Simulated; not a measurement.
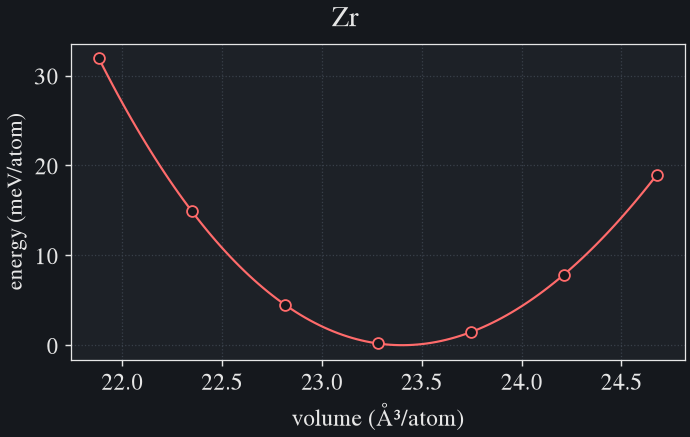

Plotted: energy against volume for Zr, space group P6_3/mmc (No. 194).

Structure:
```xyz
2
Lattice="3.2320 0.0000 0.0000 -1.6160 2.7990 0.0000 0.0000 0.0000 5.1470" Properties=species:S:1:pos:R:3 pbc="T T T"
Zr    1.6160    0.9330    3.8603
Zr    0.0000    1.8660    1.2868
```

Method: all-electron LAPW DFT, no spin polarisation; energies at scaled volumes of the given cell, shape and fractions fixed, counted from the fit's minimum, third-order Birch-Murnaghan fit. Level: PBE.

k mesh 9×9×5; occupations Fermi–Dirac; smearing width 0.05 eV; potentials all electron LAPW, scalar relativistic; program settings basis error eV/atom 0.0005.

From this curve and the settings, what does the calculation give for the pressure at the same points?

The pressure falls from 7.06 GPa at volume 21.88 Å³/atom to −4.59 GPa at 24.68 Å³/atom, and changes sign near 23.41 Å³/atom.

| volume (Å³/atom) | pressure (GPa) |
| --- | --- |
| 21.88 | 7.06 |
| 22.35 | 4.68 |
| 22.82 | 2.50 |
| 23.28 | 0.50 |
| 23.75 | −1.34 |
| 24.21 | −3.04 |
| 24.68 | −4.59 |

Keep in mind: the atomic fractions, and in a volume scan the shape, are frozen while scaling, which makes layered, chain and framework solids too stiff.

The PBE equation of state behind this (2 atoms in its input) took 61 s of wall time on one thread of Arm Neoverse V1. The host was shared, and the program was a development build.
